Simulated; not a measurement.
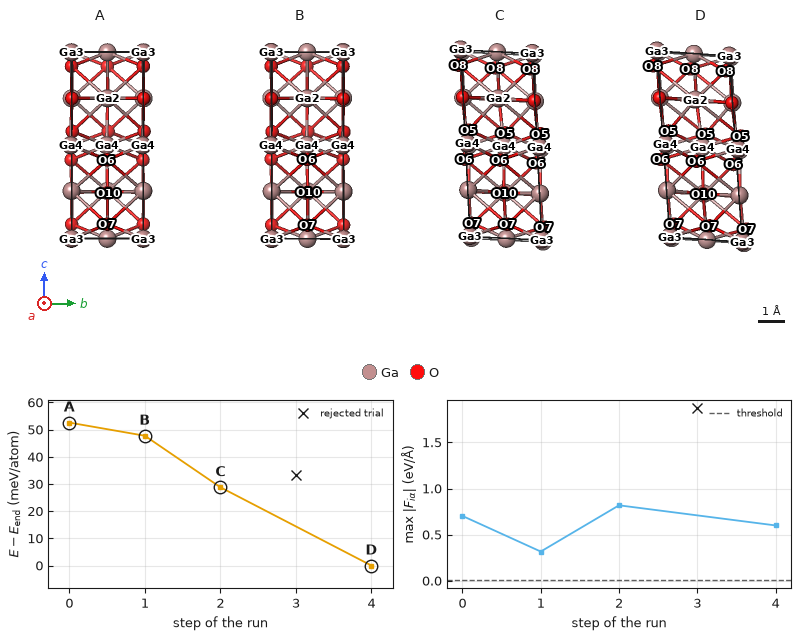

Frames of a relaxation of a crystal of Ga₂O₃ (set up in P1), marked on the history of the run. A ball-and-stick model of the larger cell on standard axes (2 times the calculation's cell), seen along the a axis.

Case: all atoms moved at random, sigma 0.02 Å for each component; relaxed back.

Level of theory: DFT PBE, scalar-relativistic, plane waves, PAW. Set-up: plane-wave cutoff 420 eV; k-point mesh 10 × 10 × 4; occupations gaussian; smearing width 0.05 eV; no spin polarisation; cell and atoms relaxed; force threshold 0.01 eV/Å; at most 80 steps.

> Describe the path.

The run was cut off at its time limit before it had confirmed the relaxation, so the last structure need not be the relaxed one. The largest move relative to the cell is that of an O atom, 0.21 Å roughly along −b. Largest moves by element: O 0.21 Å, Ga 0.11 Å. The drawn cell changes as follows: a 9.385 → 9.442 Å (+0.6 %), b 2.815 → 2.848 Å (+1.2 %), c 7.314 → 7.317 Å (0.0 %), α 90.0° → 98.0°, β 90.0° → 89.3°, γ 90.0° → 90.8°; the volume changes by +0.8 %. Some distances before and after: Ga–O 2.192 → 2.552 Å, Ga–O 2.173 → 2.417 Å, Ga–O 2.212 → 1.983 Å, Ga–O 2.156 → 1.946 Å. Among the angles between lasting bonds that change: Ga–O–Ga 91.3° → 102.0°, Ga–O–Ga 92.3° → 101.8°, Ga–O–Ga 108.6° → 117.9°. The space group stays P1 (No. 1). Over 3 accepted moves (4 points after the start) the energy falls by 52.6 meV per atom. Largest force component: 0.7 eV/Å at the start, 0.6 eV/Å at the end. Pressure: 1.08 GPa at the start and 1.40 GPa at the end. The line search rejected the trial step at point 3 of the run, counted from 0. Cost: 5.8 min on 2 threads of Arm Neoverse V2, with other jobs on the host, peak memory 0.97 GiB. From step 0 to 1: O atoms move most (0.03 Å), energy −4.8 meV per atom. From step 1 to 2: an O atom moves most (0.14 Å), energy −18.9 meV per atom. From step 2 to 4: O atoms move most (0.09 Å), volume +0.8 %, energy −28.8 meV per atom.

```
step  E − E(0), meV/atom  largest force component, eV/Å  pressure, GPa  volume, Å³/atom      note
   0                0.00                         0.7032           1.08            9.662          
   1               -4.84                         0.3171           0.69            9.658          
   2              -23.79                         0.8184           0.49            9.668          
   3              -19.14                         1.8701           4.99            9.658  rejected
   4              -52.59                         0.6003           1.40            9.741
```
